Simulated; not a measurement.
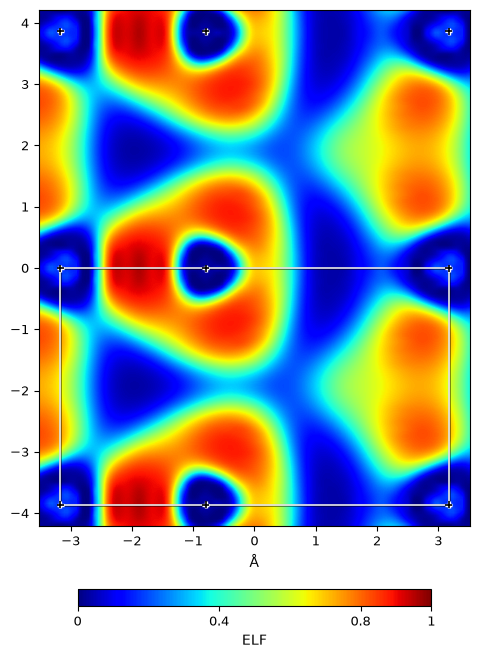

The ELF on a plane through atoms (crosses mark nuclei in the plane).

All numbers below come from DFT PBEsol, scalar-relativistic, plane waves, PAW.

Candidates:
A. Al₁₄SiP₁₆ (cell with a defect), a = 7.72 Å, b = 7.72 Å, c = 12.68 Å, α = 90.00°, β = 90.00°, γ = 120.00°. 
B. AlP, a = 3.86 Å, b = 3.86 Å, c = 6.34 Å, α = 90.00°, β = 90.00°, γ = 120.00°. Space group P6₃mc; a structure from a database of computed crystals, not necessarily the ambient phase.

Q: Which candidate gave the map?

A: Candidate B: AlP on the (11̄0) plane of the conventional cell, which holds Al and P. Al–P (2.38 Å): the ELF peaks at about 0.95 between the atoms; localised, covalent bonding.

Cost: of two timed runs behind this, the shorter took 9.2 s of wall time and the longer 16 s, on 4 threads of AMD EPYC 9R45 (Zen 5) or Intel Xeon Platinum 8259CL (Skylake/Cascade Lake). Shared hosts; development build.
